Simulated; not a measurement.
**Single-point calculation of C**

System: C (6 atoms in the cell).
Method: DFT, PBE, dispersion d3bj, plane waves, PAW, no spin polarisation.

The structure derives from a Materials Project entry. Some settings of this run were made unusual or wrong on purpose. Figures and captions count atoms from 1; the log counts them from 0 in places.

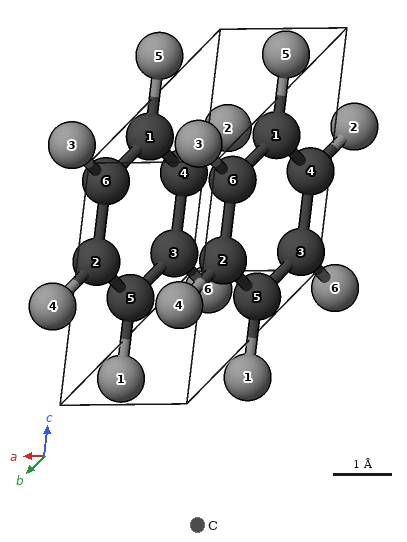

*The structure as given in the input (ball-and-stick view of the cell of the calculation, seen at an oblique angle; neighbours outside the cell are drawn fainter; atoms are numbered from 1 in the order of the input).*

Near neighbours in the crystal (not all of them lie inside the picture): C has 3 C at 1.42 Å.

The input:
```yaml
crystal:
  lattice:
    - [1.4021419499, 0.0, -3.36549438]
    - [-2.1347530607, -3.6975337778, 0.0110473885]
    - [-2.1347530607, 3.6975337778, 0.0110473885]
  atoms:
    - { symbol: C, position: [0.9997761105, 0.4999253896, 0.8332587229] }
    - { symbol: C, position: [0.9997761105, 0.8332587229, 0.4999253896] }
    - { symbol: C, position: [0.9997761105, 0.1665920562, 0.1665920562] }
    - { symbol: C, position: [0.0002238895, 0.1667412771, 0.5000746104] }
    - { symbol: C, position: [0.0002238895, 0.5000746104, 0.1667412771] }
    - { symbol: C, position: [0.0002238895, 0.8334079438, 0.8334079438] }
basis:
  ecutwfc: 420
  ecutrho_ratio: 2
kpoints:
  mp_grid: { grid: [12, 8, 8] }
hamiltonian:
  xc: pbe
  dispersion: d3bj
scf:
  occupations: { method: gaussian, width: 0.01 }
  max_iter: 100
output:
  forces: true
  eigenvalues: true
  stress: true
```

Machine: 1 thread of Intel Xeon (Granite Rapids), 128 GiB of memory available, shared host.

Command:
```bash
dft run input.yaml --threads 1 --pin off --max-ram 2560MiB --backend cpu --events-out ev --progress --plain --runs-dir out
```

The program's output:
```
Warning: basis.ecutrho_ratio = 2 (ecutrho = 840 eV) is below the records' recommended 1680 eV
settings of this run that can trade accuracy for cost: basis.ecutrho_ratio < 4. Do not mix this run's numbers with those of runs without the same settings; the input reference describes each key
Engine: dft, x86_64-unknown-linux-gnu
Pseudopotentials: kind: paw
Pseudopotential: C, paw, valence charge 4, recommended cutoff 420 eV (normal), C.paw
Functional definition: PBE
  parameter kappa = 0.804
  parameter beta = 0.06672455060314922
  exchange = pbe_x(kappa = kappa, mu = beta*pi^2/3)
  correlation = pbe_c(beta = beta)
Crystal: 6 atoms, lattice volume = 53.015 Å³
Basis set: ecut = 420 eV, 1029 PW (Γ), exchange–correlation on 48×60×60 points (8 copies of the dense FFT grid, shifted against one another)
Bands: 18, of which v1, the nominal top of the filled ones, is band 12 counted from 1 (11 counted from 0)
Symmetry: 12 space group operations
Space group: C2/m (ITA 12), of the structure as read, at distance tolerance 3.8e-5 Å
k-points: 222 of 768
Non-local potential: C, projectors of the file, l = 0: 2, l = 1: 2, l = 2: 1
PAW form: soft (Blöchl's): semilocal exchange-correlation on the pseudo side does not see the compensation charge
PAW one-centre angular grid: C, 110 points (default); XC on 64 Gauss nodes
Initial density: superposition of atomic densities (neutral atoms: chi_scale 0, normalization atom), corrected by the library's trained network
Initial wavefunctions: pseudopotential atomic-orbital guess
Functional: x = pbe(κ = 0.804, μ = 0.2195149727645171), c = pbe(β = 0.06672455060314922)
SCF iter   1: F=—  HF=-1506.519309 eV  |F-HF|=—  |Δ(HF+E_count)|=         —  Δρ=2.49e-3  dr2=2.72e-3  ethr=1.77e-3  ⟨swp⟩=6.4  Hψ=20950  notcnv=0
preconditioner: auto → none  [insulator: Δε(μ)=0.644 eV  Ē_g=15.645 eV  σ=0.010 eV  W_gap=1.00  n_scr=12 (ndim 8)  ℏωp=25.0 eV  f_vac=0.000  D(μ)=0.00/eV (n_scr^D=0)  ε∞_Penn≈3.6]
SCF iter   2: F=—  HF=-1506.519568 eV  |F-HF|=—  |Δ(HF+E_count)|=   2.59e-4  Δρ=1.03e-3  dr2=3.03e-4  ethr=1.13e-5  ⟨swp⟩=2.6  Hψ=9160  notcnv=0  defer=347
SCF iter   3: F=—  HF=-1506.519905 eV  |F-HF|=—  |Δ(HF+E_count)|=   3.37e-4  Δρ=2.04e-4  dr2=4.42e-6  ethr=1.26e-6  ⟨swp⟩=2.0  Hψ=7177  notcnv=0  defer=125
automatic band count: iteration 3 solves 17 bands in place of 18: the levels show a gap, and the empty bands left out lie too high to hold charge; the band table lists the bands solved (type scf.n_extra_bands for more)
SCF iter   4: F=—  HF=-1506.519922 eV  |F-HF|=—  |Δ(HF+E_count)|=   1.67e-5  Δρ=1.07e-5  dr2=2.44e-8  ethr=1.84e-8  ⟨swp⟩=2.0  Hψ=6692  notcnv=0  defer=125
iter 5 did not close the SCF: its close was put off for the readings that it lacked (scf_convergence_deferred on its scf_iter line)
SCF iter   5: F=-1506.519922 eV  HF=-1506.519922 eV  |F-HF|=1.76e-9  |Δ(HF+E_count)|=   7.98e-8  Δρ=1.76e-6  dr2=5.73e-10  ethr=1.02e-10  ⟨swp⟩=2.2  Hψ=6356  notcnv=0  defer=125
SCF iter   6: F=-1506.519922 eV  HF=-1506.519922 eV  |F-HF|=2.43e-11  |Δ(HF+E_count)|=   1.99e-9  Δρ=1.51e-7  dr2=5.55e-12  ethr=2.39e-12  ⟨swp⟩=2.9  Hψ=12621  notcnv=0
SCF 1 converged in 6 iterations: F = -1506.519922 eV  dr2 = 5.55e-12
  greatest PAW one-centre occupation: 0.673 electrons in one spin orbital (limit 2), on the C atom at site 5 (counted from 0), in its partial waves of l = 0
```

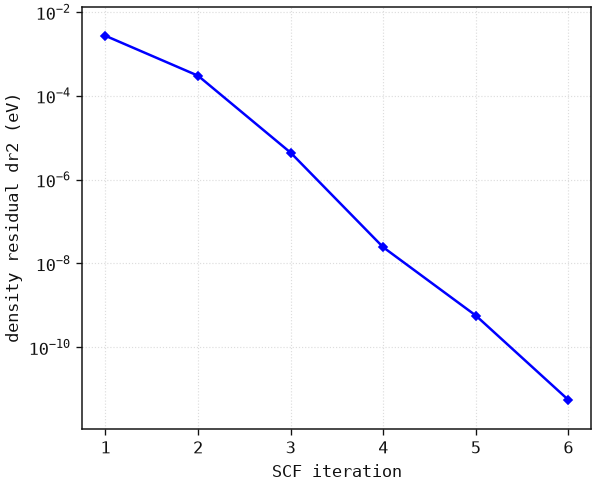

*Convergence of the self-consistent field: density residual dr2 against the SCF iteration.*

The residual falls at every step.

```
SCF converged after 6 iterations
Free energy (F): -1506.519922 eV
Harris-Foulkes:  -1506.519922 eV  (|F-HF|=2.43e-11)
Internal energy: -1506.519922 eV  (E = F + TS)
E sigma→0 (E₀):  -1506.519922 eV
Fermi energy:    6.975264 eV
--- Per-component energies (eV) ---
  E_band       = -51.735694
  E_kinetic    = 545.662966
  E_local      = -917.989274  (includes V_loc(G=0)·N_el)
  E_nonlocal   = 163.872505
  E_hartree    = 277.150452
  E_xc         = -288.110894
  E_vxc        = -356.742899  (∫ρ·V_xc dr)
  E_paw        = -596.083020  (= ΣΔE_a)
  E_vpaw       = -40.843202  (= ΣTr[D̂ρ^β])
  E_aug_tail   = 0.003317  (compensation charges beyond the density's cutoff)
  E_ewald      = -690.088853
  E_disp       = -0.937122  (pairwise vdW)
  E_smearing   = -0.000000  (= −TS)
  E_closure    = 0.000000  (closes the sum)
  Σ components = -1506.519922   (vs F -1506.519922, Δ=0.00e0)
--- Forces (eV/Å), atoms counted from 1 ---
  atom   1  C      0.00003186    -0.00000000    -0.00077259
  atom   2  C      0.00003186    -0.00000000    -0.00077259
  atom   3  C      0.00003186    -0.00000000    -0.00077259
  atom   4  C     -0.00003186     0.00000000     0.00077259
  atom   5  C     -0.00003186     0.00000000     0.00077259
  atom   6  C     -0.00003186     0.00000000     0.00077259
  max |Σ_I F_I| component: 4.63e-18 eV/Å
--- Stress (GPa, compression-positive) ---
        0.154361       0.000000      -0.004532
        0.000000       0.155621      -0.000000
       -0.004532      -0.000000       0.149859
  P = ⅓ Tr σ = 0.1533 GPa (1.533 kbar)
--- Band table (eV; the first three rows and the last of 222) ---
  k-point 0: bands = ["-12.6812", "-5.6559", "-5.6559", "-5.5611", "-5.5611", "-3.5746", "-3.5746", "0.4137", "3.9668", "3.9669", "6.6518", "6.6518", "7.3007", "7.3007", "11.2518", "15.3596", "15.3601"]
  k-point 1: bands = ["-12.5523", "-6.8239", "-6.3795", "-5.4782", "-4.6848", "-3.0233", "-2.7187", "0.5142", "3.4822", "3.6987", "5.5133", "6.1426", "7.9420", "8.3484", "11.4866", "15.4521", "15.8565"]
  k-point 2: bands = ["-12.1674", "-8.2512", "-6.9139", "-5.8856", "-3.5432", "-1.9680", "-1.2067", "0.8198", "2.2838", "2.9499", "4.2278", "5.5014", "8.5974", "9.7786", "12.1817", "15.7411", "16.7060"]
  k-point 221: bands = ["-10.4542", "-10.4542", "-7.3425", "-6.2966", "-0.8023", "-0.8023", "0.5545", "0.5545", "0.5949", "0.8223", "0.8223", "4.9766", "8.9804", "13.5878", "13.5878", "14.5763", "16.9361"]
settings of this run that can trade accuracy for cost: basis.ecutrho_ratio < 4. Do not mix this run's numbers with those of runs without the same settings; the input reference describes each key
```

What the run reported:

```json
{"quantity": "outcome", "value": "converged"}
{"quantity": "space group (tolerance 0.01 Å)", "value": "R-3m (166)"}
{"quantity": "electrons treated", "value": "24"}
{"quantity": "free energy", "value": "−1506.5199 eV"}
{"quantity": "Fermi energy", "value": "6.975 eV"}
{"quantity": "gap on the k-point mesh", "value": "0.65 eV"}
{"quantity": "pressure", "value": "0.15 GPa"}
{"quantity": "largest force (length of the vector)", "value": "0.001 eV/Å"}
{"quantity": "wall time", "value": "8.5 s"}
{"quantity": "peak memory", "value": "0.49 GiB"}
```

The input was spoiled on purpose: a density cutoff below the usual four times the waves' (`basis.ecutrho_ratio`). The density grid cannot represent the products of the waves. The program still converged; that alone doesn't make its numbers results for the intended system. The program warns: the cutoff is below the recommended one.
